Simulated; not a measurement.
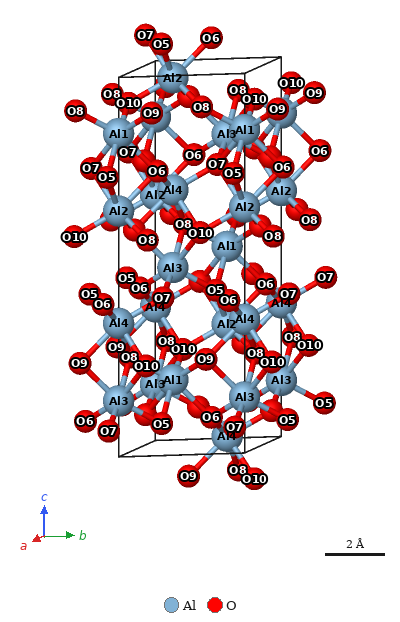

The input geometry of run A (ball-and-stick view of the cell 3 times as large as that of the calculation, set on its symmetry axes, seen slightly off an axis; bonded neighbours outside the cell are drawn too; atoms are numbered from 1 in the order of the input). An atom can appear more than once, as a periodic image.

## Two runs on Al2O3

System: Al2O3 (R-3c, 10 atoms in the cell).
Method of run A: DFT PBE, scalar-relativistic, plane waves, PAW, PAW set soft_1, no spin polarisation.

The structure derives from an entry of the Crystallography Open Database. Text and figures count atoms from 1; the logs count them from 0 in places.

### Input, run A
```yaml
crystal:
  lattice:
    - [2.2085726942, 1.2751200395, 4.3533912565]
    - [-2.2085726942, 1.2751200395, 4.3533912565]
    - [0.0, -2.550240079, 4.3533912565]
  atoms:
    - { symbol: Al, position: [0.8521293568, 0.8521293568, 0.8521293568] }
    - { symbol: Al, position: [0.6478706432, 0.6478706432, 0.6478706432] }
    - { symbol: Al, position: [0.1478706432, 0.1478706432, 0.1478706432] }
    - { symbol: Al, position: [0.3521293568, 0.3521293568, 0.3521293568] }
    - { symbol: O, position: [0.056157404, 0.443842596, 0.75] }
    - { symbol: O, position: [0.75, 0.056157404, 0.443842596] }
    - { symbol: O, position: [0.443842596, 0.75, 0.056157404] }
    - { symbol: O, position: [0.943842596, 0.556157404, 0.25] }
    - { symbol: O, position: [0.25, 0.943842596, 0.556157404] }
    - { symbol: O, position: [0.556157404, 0.25, 0.943842596] }
basis:
  ecutwfc: 520.0
kpoints:
  mp_grid: { grid: [6, 6, 6] }
hamiltonian:
  xc: pbe
  pseudopotentials: { kind: paw, paw: { folder: soft_1 } }
scf:
  occupations: { method: gaussian, width: 0.05 }
output:
  forces: true
  stress: true
  eigenvalues: true
```

Launched with:
```bash
dft run input.yaml --threads 2 --pin off --max-ram 4096MiB --backend cpu --events-out ev --progress --plain --runs-dir out
```

Hardware: 2 threads of Arm Neoverse N1, 98 GiB of memory available, shared host.

### Output, shortened to warnings, some set-up lines, iterations and results (run A)
```
Basis set: ecut = 520 eV, 1991 PW (Γ), exchange–correlation on 80×80×80 points (8 copies of the dense FFT grid, shifted against one another)
Symmetry: 12 space group operations
k-points: 32 of 216
Initial density: superposition of atomic densities (chi_scale 0.1, normalization cell, long waves kept (reshape's long-wave potential 0.00 eV rms))
[...]
SCF iter   1: F=—  HF=-5571.628903 eV  |F-HF|=—  |Δ(HF+E_count)|=         —  Δρ=1.61e-1  dr2=1.59e1  ethr=3.10e-3  ⟨swp⟩=7.3  Hψ=5540  notcnv=0  defer=3
SCF iter   2: F=—  HF=-5567.088255 eV  |F-HF|=—  |Δ(HF+E_count)|=    4.54e0  Δρ=4.64e-2  dr2=8.87e-1  ethr=3.10e-3  ⟨swp⟩=3.1  Hψ=2492  notcnv=0  defer=126
SCF iter   3: F=—  HF=-5566.906790 eV  |F-HF|=—  |Δ(HF+E_count)|=   1.81e-1  Δρ=2.36e-2  dr2=2.10e-1  ethr=1.85e-3  ⟨swp⟩=1.4  Hψ=1048  notcnv=0  defer=126
SCF iter   4: F=—  HF=-5566.899610 eV  |F-HF|=—  |Δ(HF+E_count)|=   7.18e-3  Δρ=2.09e-3  dr2=1.73e-3  ethr=4.38e-4  ⟨swp⟩=3.1  Hψ=1926  notcnv=0  defer=126
SCF iter   5: F=—  HF=-5566.901024 eV  |F-HF|=—  |Δ(HF+E_count)|=   1.41e-3  Δρ=3.64e-4  dr2=7.89e-5  ethr=3.59e-6  ⟨swp⟩=2.2  Hψ=1694  notcnv=0  defer=94
SCF iter   6: F=—  HF=-5566.901082 eV  |F-HF|=—  |Δ(HF+E_count)|=   5.80e-5  Δρ=5.92e-5  dr2=2.95e-6  ethr=1.64e-7  ⟨swp⟩=2.0  Hψ=1778  notcnv=0  defer=94
SCF iter   7: F=-5566.901086 eV  HF=-5566.901086 eV  |F-HF|=3.34e-9  |Δ(HF+E_count)|=   3.44e-6  Δρ=9.38e-6  dr2=4.19e-8  ethr=2.08e-10  ⟨swp⟩=12.0  Hψ=6479  notcnv=0
SCF 1 converged in 7 iterations: F = -5566.901086 eV  dr2 = 4.19e-8
SCF converged after 7 iterations
Free energy (F): -5566.901086 eV
Harris-Foulkes:  -5566.901086 eV  (|F-HF|=3.34e-9)
Internal energy: -5566.901086 eV  (E = F + TS)
E sigma→0 (E₀):  -5566.901086 eV
Fermi energy:    13.887300 eV
--- Per-component energies (eV) ---
  E_band       = 138.255331
  E_kinetic    = 1175.574014
  E_local      = -1826.918171  (includes V_loc(G=0)·N_el)
  E_nonlocal   = 360.643533
  E_hartree    = 704.692624
  E_xc         = -600.792846
  E_vxc        = -692.215929  (∫ρ·V_xc dr)
  E_paw        = -2866.022936  (= ΣΔE_a)
  E_vpaw       = -288.219807  (= ΣTr[D̂ρ^β])
  E_aug_tail   = 0.001318  (compensation charges beyond the density's cutoff)
  E_ewald      = -2514.078622
  E_smearing   = -0.000000  (= −TS)
  E_closure    = 0.000000  (closes the sum)
  Σ components = -5566.901086   (vs F -5566.901086, Δ=0.00e0)
--- Forces (eV/Å), atoms counted from 1 ---
  atom   1  Al     0.00000000     0.00000000    -0.95602271
  atom   2  Al     0.00000000    -0.00000000     0.95602271
  atom   3  Al    -0.00000000    -0.00000000     0.95602271
  atom   4  Al    -0.00000000     0.00000000    -0.95602271
  atom   5  O      0.30805538     0.00000000     0.00000000
  atom   6  O     -0.15402769     0.26678379    -0.00000000
  atom   7  O     -0.15402769    -0.26678379     0.00000000
  atom   8  O     -0.30805538     0.00000000    -0.00000000
  atom   9  O      0.15402769    -0.26678379     0.00000000
  atom  10  O      0.15402769     0.26678379    -0.00000000
  max |Σ_I F_I| component: 8.33e-17 eV/Å
--- Stress (GPa, compression-positive) ---
       74.573758       0.000000      -0.000000
        0.000000      74.573758      -0.000000
        0.000000      -0.000000      28.114015
  P = ⅓ Tr σ = 59.0872 GPa (590.872 kbar)
```

The input of run B differs as follows (lines with − go, lines with + come):
```diff
-    - [2.2085726942, 1.2751200395, 4.3533912565]
-    - [-2.2085726942, 1.2751200395, 4.3533912565]
-    - [0.0, -2.550240079, 4.3533912565]
+    - [2.3361145659, 1.3487563735, 4.138037601]
+    - [-2.3361145659, 1.3487563735, 4.138037601]
+    - [0.0, -2.6975127469, 4.138037601]
```

How does run B compare with run A?

With the same functional and potentials, run B lies 187.5 meV per atom lower. The gap on the mesh goes from 7.81 to 7.05 eV. The pressure goes from 59.09 to 32.27 GPa. The largest force goes from 0.956 to 0.214 eV/Å. The volume per atom goes from 7.36 to 7.82 Å³. The number of SCF iterations is the same. The plane waves at Γ go from 1991 to 2109.

### Output, shortened to warnings, some set-up lines, iterations and results (run B)
```
Basis set: ecut = 520 eV, 2109 PW (Γ), exchange–correlation on 80×80×80 points (8 copies of the dense FFT grid, shifted against one another)
Symmetry: 12 space group operations
k-points: 32 of 216
Initial density: superposition of atomic densities (chi_scale 0.1, normalization cell, long waves kept (reshape's long-wave potential 0.00 eV rms))
[...]
SCF iter   1: F=—  HF=-5572.981575 eV  |F-HF|=—  |Δ(HF+E_count)|=         —  Δρ=1.47e-1  dr2=1.48e1  ethr=3.10e-3  ⟨swp⟩=7.6  Hψ=5600  notcnv=0  defer=8
SCF iter   2: F=—  HF=-5569.124565 eV  |F-HF|=—  |Δ(HF+E_count)|=    3.86e0  Δρ=6.63e-2  dr2=1.31e0  ethr=3.10e-3  ⟨swp⟩=3.7  Hψ=2791  notcnv=0  defer=129
SCF iter   3: F=—  HF=-5568.765312 eV  |F-HF|=—  |Δ(HF+E_count)|=   3.59e-1  Δρ=2.13e-2  dr2=1.58e-1  ethr=2.74e-3  ⟨swp⟩=2.7  Hψ=2078  notcnv=0  defer=125
SCF iter   4: F=—  HF=-5568.775508 eV  |F-HF|=—  |Δ(HF+E_count)|=   1.02e-2  Δρ=1.69e-3  dr2=1.70e-3  ethr=3.28e-4  ⟨swp⟩=2.3  Hψ=1326  notcnv=0  defer=125
SCF iter   5: F=—  HF=-5568.775963 eV  |F-HF|=—  |Δ(HF+E_count)|=   4.55e-4  Δρ=3.37e-4  dr2=2.51e-5  ethr=3.54e-6  ⟨swp⟩=2.2  Hψ=1590  notcnv=0  defer=93
SCF iter   6: F=—  HF=-5568.776003 eV  |F-HF|=—  |Δ(HF+E_count)|=   3.92e-5  Δρ=5.01e-5  dr2=8.21e-7  ethr=5.23e-8  ⟨swp⟩=2.0  Hψ=1809  notcnv=0  defer=93
SCF iter   7: F=-5568.776003 eV  HF=-5568.776003 eV  |F-HF|=6.48e-9  |Δ(HF+E_count)|=   7.64e-8  Δρ=6.49e-6  dr2=1.15e-8  ethr=2.08e-10  ⟨swp⟩=12.8  Hψ=5568  notcnv=0
SCF 1 converged in 7 iterations: F = -5568.776003 eV  dr2 = 1.15e-8
SCF converged after 7 iterations
Free energy (F): -5568.776003 eV
Harris-Foulkes:  -5568.776003 eV  (|F-HF|=6.48e-9)
Internal energy: -5568.776003 eV  (E = F + TS)
E sigma→0 (E₀):  -5568.776003 eV
Fermi energy:    12.531478 eV
--- Per-component energies (eV) ---
  E_band       = 106.794949
  E_kinetic    = 1160.163667
  E_local      = -1883.043284  (includes V_loc(G=0)·N_el)
  E_nonlocal   = 356.353636
  E_hartree    = 722.443007
  E_xc         = -597.063624
  E_vxc        = -687.405075  (∫ρ·V_xc dr)
  E_paw        = -2862.465524  (= ΣΔE_a)
  E_vpaw       = -284.163300  (= ΣTr[D̂ρ^β])
  E_aug_tail   = 0.001294  (compensation charges beyond the density's cutoff)
  E_ewald      = -2465.165175
  E_smearing   = -0.000000  (= −TS)
  E_closure    = 0.000000  (closes the sum)
  Σ components = -5568.776003   (vs F -5568.776003, Δ=0.00e0)
--- Forces (eV/Å), atoms counted from 1 ---
  atom   1  Al    -0.00000000     0.00000000     0.21418108
  atom   2  Al    -0.00000000    -0.00000000    -0.21418108
  atom   3  Al     0.00000000    -0.00000000    -0.21418108
  atom   4  Al     0.00000000     0.00000000     0.21418108
  atom   5  O      0.09588329    -0.00000000     0.00000000
  atom   6  O     -0.04794165     0.08303737    -0.00000000
  atom   7  O     -0.04794165    -0.08303737     0.00000000
  atom   8  O     -0.09588329    -0.00000000     0.00000000
  atom   9  O      0.04794165    -0.08303737     0.00000000
  atom  10  O      0.04794165     0.08303737    -0.00000000
  max |Σ_I F_I| component: 2.78e-17 eV/Å
--- Stress (GPa, compression-positive) ---
       28.988448       0.000000      -0.000000
        0.000000      28.988448       0.000000
        0.000000       0.000000      38.825399
  P = ⅓ Tr σ = 32.2674 GPa (322.674 kbar)
```

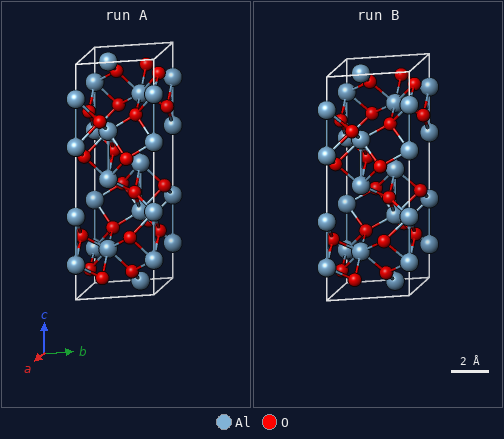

The two input geometries at one scale (ball-and-stick view of the cell 3 times as large as that of the calculation, set on its symmetry axes, seen slightly off an axis). The atoms keep their places relative to the cell (all moves are under 0.005 Å). Cell: a = b 4.417 → 4.672 Å (+5.8 %), c 13.060 → 12.414 Å (−4.9 %). Volume +6.3 %. Among the contacts that change: Al–Al 2.668 → 2.536 Å, Al–O 1.752 → 1.811 Å, Al–O 1.899 → 1.911 Å.

### The two runs side by side

```tsv
quantity	run A	run B
outcome	converged	converged
free energy per atom (eV)	−556.6901	−556.8776
gap on the mesh (eV)	7.81	7.05
pressure (GPa)	59.09	32.27
volume per atom (Å³)	7.36	7.82
largest force (eV/Å)	0.956	0.214
SCF iterations	7	7
irreducible k-points	32	32
plane waves at Γ	1991	2109
wall time (shared host)	7.6 s	7.4 s
```

For run B: The cell is under a pressure of 32 GPa at this level, so it is not at its volume of zero pressure.
